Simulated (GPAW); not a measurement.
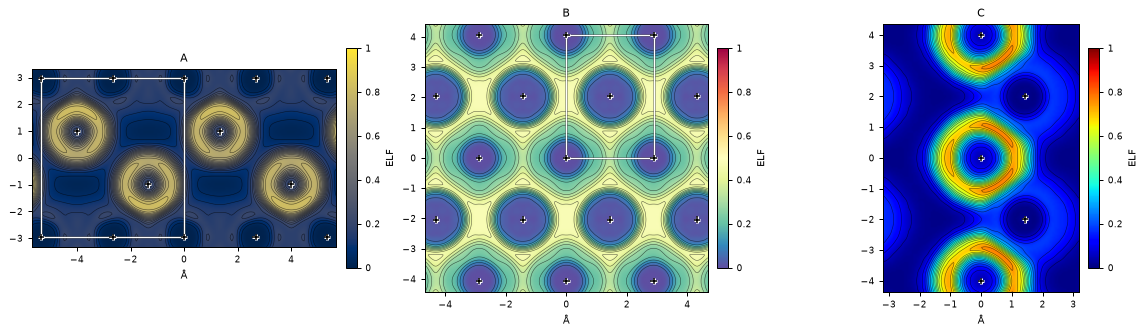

The ELF of 3 systems, each on a plane through atoms (crosses mark nuclei in the plane).

Level of theory: Kohn-Sham DFT of a periodic cell, PBEsol, PAW data sets made by gpaw-setup for the functional in GPAW.

System 1: AlNi, the (101) plane of the conventional cell. Space group Pm-3m; computed pressure about −2 GPa in this cell; spin-polarised.

System 2: NiS, the (110) plane of the conventional cell. Space group P6₃/mmc; computed pressure about −7 GPa in this cell; spin-polarised.

```
Ni S
1.0
     3.42500    0.00000    0.00000
    -1.71250    2.96614    0.00000
     0.00000    0.00000    5.34000
Ni S
2 2
Cartesian
  0.0000 0.0000 2.6700
  0.0000 0.0000 0.0000
  1.7125 0.9887 4.0050
  0.0000 1.9774 1.3350
```

System 3: ZnSe, the (101) plane of the conventional cell. Space group F-43m.

```
Se Zn
1.0
     5.66760    0.00000    0.00000
     0.00000    0.00000   -5.66760
     0.00000    5.66760    0.00000
Se Zn
4 4
Direct
  0.75000 0.75000 0.25000
  0.25000 0.75000 0.75000
  0.25000 0.25000 0.25000
  0.75000 0.25000 0.75000
  0.50000 0.50000 0.00000
  0.00000 0.50000 0.50000
  0.00000 0.00000 0.00000
  0.50000 0.00000 0.50000
```

> Match each panel to its system.

Panel A is system 2, NiS: the plane holds Ni and S. Ni–S (2.39 Å): the ELF peaks at about 0.80 in the valence shell of S, 0.8 Å from its nucleus, and is about 0.45 at the midpoint. Panel B is system 1, AlNi: the plane holds Ni and Al. Al–Ni (2.50 Å): the ELF is about 0.40 at the midpoint. Panel C is system 3, ZnSe: the plane holds Se and Zn. Zn–Se (2.45 Å): the ELF is about 0.60 at the midpoint.

Run times: 3 timed runs behind this (PBEsol single point; inputs of 2 to 4 atoms) took 16 s to 2.2 min of wall time each, on one thread of Arm Neoverse V2. The hosts were shared, so the times are rough.
